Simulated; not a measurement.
**K3SrNb4O12: density, localisation and related maps**

The calculation's input:

```
crystal:
  lattice:
    - [4.0353619364, 0.0, 0.0]
    - [0.0, 4.0353619364, 0.0]
    - [0.0, 0.0, 16.1414477455]
  atoms:
    - { symbol: K, position: [0.0, 0.0, 0.0] }
    - { symbol: Nb, position: [0.5, 0.5, 0.125] }
    - { symbol: O, position: [0.0, 0.5, 0.125] }
    - { symbol: O, position: [0.5, 0.0, 0.125] }
    - { symbol: O, position: [0.5, 0.5, 0.0] }
    - { symbol: K, position: [0.0, 0.0, 0.25] }
    - { symbol: Nb, position: [0.5, 0.5, 0.375] }
    - { symbol: O, position: [0.0, 0.5, 0.375] }
    - { symbol: O, position: [0.5, 0.0, 0.375] }
    - { symbol: O, position: [0.5, 0.5, 0.25] }
    - { symbol: K, position: [0.0, 0.0, 0.5] }
    - { symbol: Nb, position: [0.5, 0.5, 0.625] }
    - { symbol: O, position: [0.0, 0.5, 0.625] }
    - { symbol: O, position: [0.5, 0.0, 0.625] }
    - { symbol: O, position: [0.5, 0.5, 0.5] }
    - { symbol: Sr, position: [0.0, 0.0, 0.75] }
    - { symbol: Nb, position: [0.5, 0.5, 0.875] }
    - { symbol: O, position: [0.0, 0.5, 0.875] }
    - { symbol: O, position: [0.5, 0.0, 0.875] }
    - { symbol: O, position: [0.5, 0.5, 0.75] }
basis:
  ecutwfc: 420
kpoints:
  mp_grid: { grid: [10, 10, 4] }
hamiltonian:
  xc: pbe
scf:
  occupations: { method: gaussian, width: 0.1 }
output:
  forces: true
  stress: true
  eigenvalues: true
  populations: true
  write_density: true
  write_potential: true
  elf: true
  volumetric_format: npy
relax:
  adjacent_minimum: "off"
  f_tol: 0.01
  max_steps: 45
  cell: { stress_tol: 0.05 }
```

Launched as:

```sh
dft run input.yaml --threads 2 --pin off --max-ram 5120MiB --backend cpu --events-out ev --progress --plain --runs-dir out
```

Below, planes, directions and counts refer to the conventional cell (a = 4.03 Å, b = 4.03 Å, c = 16.20 Å, α = 90.00°, β = 90.00°, γ = 90.00°).

The fields are those of the relaxed geometry.

Space group P4/mmm; a cell that goes back to a database of computed crystals (as listed there, or changed since), not necessarily the ambient phase; computed without spin polarisation.

The calculation used an electronic-structure code, DFT PBE, scalar-relativistic, plane waves, PAW.

In a PAW calculation such maps are meaningful between the atoms, not at the nuclei.

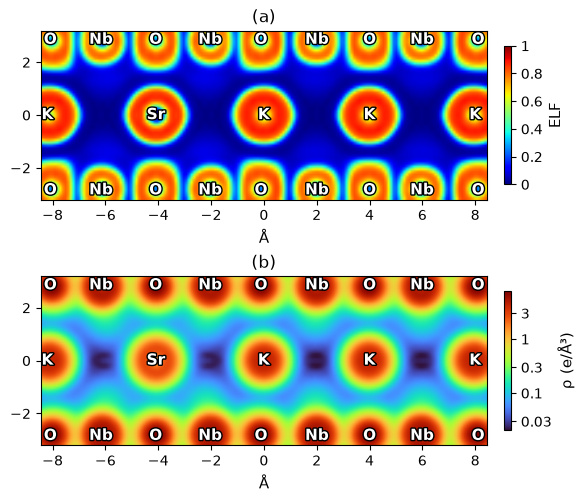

Figure 1. (a) electron localisation function; (b) valence pseudo-density on the (11̄0) plane of the conventional cell.

Q: Describe what can be read from this map.

A: Atoms in the plane: K, Nb, O and Sr. Nb–O (1.92 Å): ρ is about 1 e/Å³ halfway; the ELF peaks at about 0.80 in the valence shell of O, 0.6 Å from its nucleus, and drops to about 0.25 between the two atoms; no localised pair shows between them. Nb–O (1.99 Å): ρ is about 0.86 e/Å³ halfway; the ELF peaks at about 0.80 in the valence shell of O, 0.6 Å from its nucleus, and drops to about 0.20 between the two atoms: no shared electron pair shows on this line. Nb–O (2.07 Å): the density is about 0.72 e/Å³ at the midpoint; the ELF peaks at about 0.80 in the valence shell of O, 0.6 Å from its nucleus, and drops to about 0.20 between the two atoms; no localised pair shows between them. Nb–O (2.12 Å): the density is about 0.62 e/Å³ at the midpoint; the ELF peaks at about 0.85 in the valence shell of O, 0.6 Å from its nucleus, and drops to about 0.15 between the two atoms (no localised pair shows between them). Sr–O (2.85 Å): ρ is about 0.12 e/Å³ halfway; the ELF is about 0.05 at the midpoint (no shared electron pair shows on this line). Between the atoms the lowest density in this plane is 0.02 e/Å³. The features right at K, Nb and Sr lie inside the PAW spheres, where the map follows smoothed inner orbitals and isn't to be read closely.

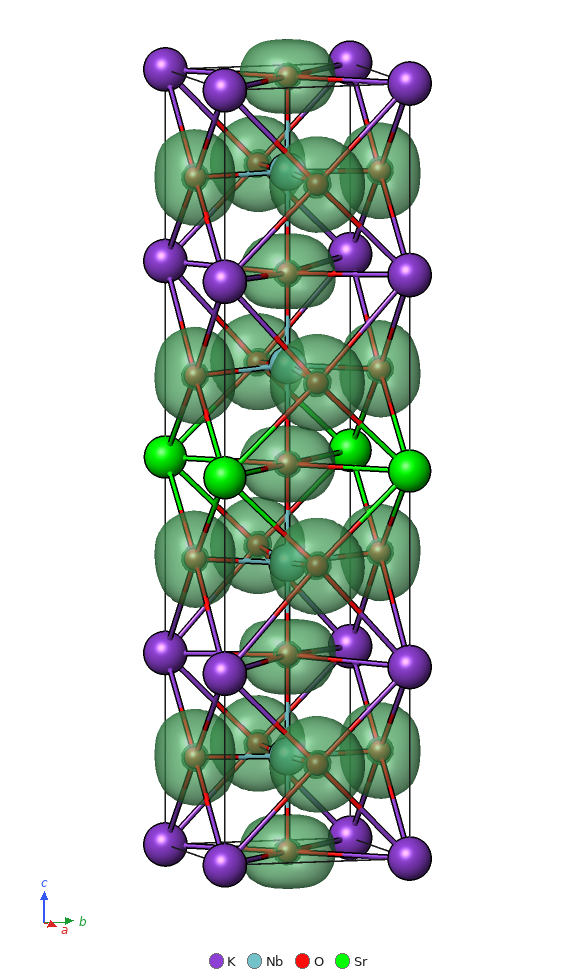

Figure 2. Isosurface of the ELF at 0.6 (green), seen slightly off an axis. Only the valence region is drawn (cores and ρ < 0.01 e/Å³ removed). Sticks mark near contacts.

Q: Where are the electrons localised?

A: The ELF exceeds this value in twelve regions wrapped around O (the valence shell of each), counted in one cell of 20 atoms. Any copies at cell faces, edges or corners count once. Along the contacts the grid gives the following. Sr–O (2.78 Å): the ELF is about 0.05 at the midpoint (no localised pair shows between them).

Q: Does the calculation make it a metal, or give it a gap?

A: It has no gap at the Fermi level in this calculation; for some compounds with open d or f shells that is a failure of the functional, or of the magnetic order tried, and not a property.

Cost: the PBE cell relaxation behind this (20 atoms in its input) took 4.5 min of wall time on 2 threads of Intel Xeon 6975P-C (Granite Rapids), with a peak memory of 1.5 GiB. The host was shared, and the program was a development build.
